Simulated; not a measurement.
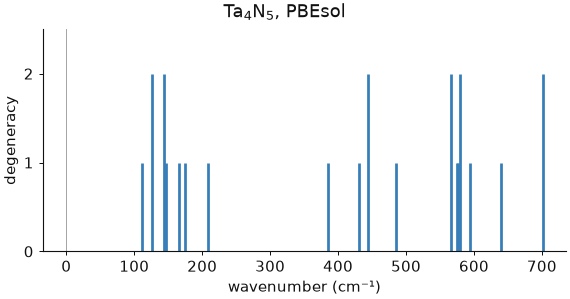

Computed with an electronic-structure code: harmonic phonon frequencies at the zone centre with atoms at rest in the given cell, without the long-range term of polar modes, the three translations left out, imaginary frequencies are negative; plane waves with PAW datasets, Γ-centred k mesh. Level: PBEsol, no spin polarisation.

```json
{"setting": "wave cutoff", "value": "420 eV"}
{"setting": "k mesh", "value": "10×10×10"}
{"setting": "occupations", "value": "Fermi–Dirac"}
{"setting": "smearing width", "value": "0.15 eV"}
{"setting": "pressure", "value": "0 GPa"}
{"setting": "phonon method", "value": "linear response"}
```

Starting cell:
```
CELL_PARAMETERS angstrom
-3.41259 3.41259 2.12811
3.41259 -3.41259 2.12811
3.41259 3.41259 -2.12811
ATOMIC_POSITIONS crystal
Ta 0.78459 0.60484 0.38943
Ta 0.39516 0.78459 0.17975
Ta 0.60484 0.21541 0.82025
Ta 0.21541 0.39516 0.61057
N 0.50000 0.50000 0.00000
N 0.90808 0.30612 0.21420
N 0.69388 0.90808 0.60197
N 0.30612 0.09192 0.39803
N 0.09192 0.69388 0.78580
```

**Figure.** Zone-centre optical phonon frequencies (the three acoustic modes are left out) for Ta₄N₅, space group I4/m (No. 87).

No frequency is imaginary, so the structure is stable to these displacements (zone-boundary modes weren't tested here). The highest mode lies at 700.9 cm⁻¹.

Caveats: metal sensitive to the k mesh; no spin polarisation, a magnetic state may lie lower.

Input file:
```
crystal:
  lattice:
    - [-3.4125865017, 3.4125865017, 2.1281065096]
    - [3.4125865017, -3.4125865017, 2.1281065096]
    - [3.4125865017, 3.4125865017, -2.1281065096]
  atoms:
    - { symbol: Ta, position: [0.7845897455, 0.6048378001, 0.3894275457] }
    - { symbol: Ta, position: [0.3951621999, 0.7845897455, 0.1797519454] }
    - { symbol: Ta, position: [0.6048378001, 0.2154102545, 0.8202480546] }
    - { symbol: Ta, position: [0.2154102545, 0.3951621999, 0.6105724543] }
    - { symbol: "N", position: [0.5, 0.5, 0.0] }
    - { symbol: "N", position: [0.9080820589, 0.3061156909, 0.2141977498] }
    - { symbol: "N", position: [0.6938843091, 0.9080820589, 0.601966368] }
    - { symbol: "N", position: [0.3061156909, 0.0919179411, 0.398033632] }
    - { symbol: "N", position: [0.0919179411, 0.6938843091, 0.7858022502] }
basis:
  ecutwfc: 420
kpoints:
  mp_grid: { grid: [10, 10, 10] }
hamiltonian:
  xc: pbesol
scf:
  occupations: { method: fermi_dirac, width: 0.15 }
output:
  eigenvalues: true
phonons:
  method: dfpt
  eigenvectors: true
```

Launched with:
```bash
dft run input.yaml --threads 4 --pin off --max-ram 12288MiB --backend cpu --events-out ev --progress --plain --runs-dir out
```

Cost: the PBEsol phonon run behind this took 2.2 min on 4 threads of AMD EPYC 9R45 (Zen 5), with a peak memory of 4.1 GiB. The host was shared, and the program was a development build.
